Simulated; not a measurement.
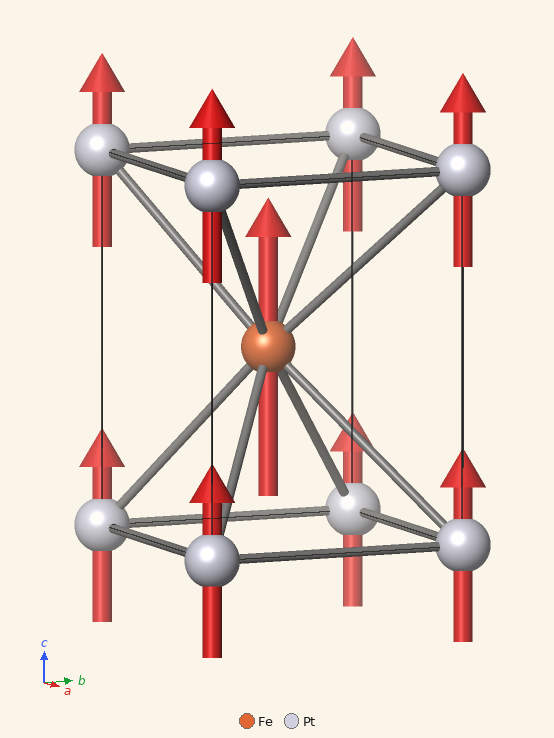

Structure drawing (ball-and-stick), viewed slightly off an axis. The simulation cell is drawn as a box. Arrows are the site magnetic moments above 0.25 μB; longer means larger, and red and blue are up and down (without spin-orbit coupling the axis itself is arbitrary).

This is the state reached for FePt. Theory: DFT PBEsol, scalar-relativistic, plane waves, PAW. Numerical settings: wavefunction cutoff 420 eV, k-points on a 22×22×16 grid, Gaussian smearing of 0.15 eV, collinear spins.

Question: Name the magnetic order and give the moments.

Answer: Ferromagnetic (within this cell). Site moments: 1 Fe +2.9 μB and 1 Pt +0.4 μB. The net spin moment of the whole cell is 3.2 μB.

It goes back to a structure as deposited in the Crystallography Open Database. The cell was then strained or its atoms displaced on purpose. A calculation with the program used it as input.

Run time: the PBEsol single point behind this (2 atoms in its input) took 1.8 min of wall time on one thread of Intel Xeon 6975P-C (Granite Rapids), with a peak memory of 1.5 GiB. The host was shared with other jobs. The program was a development build.
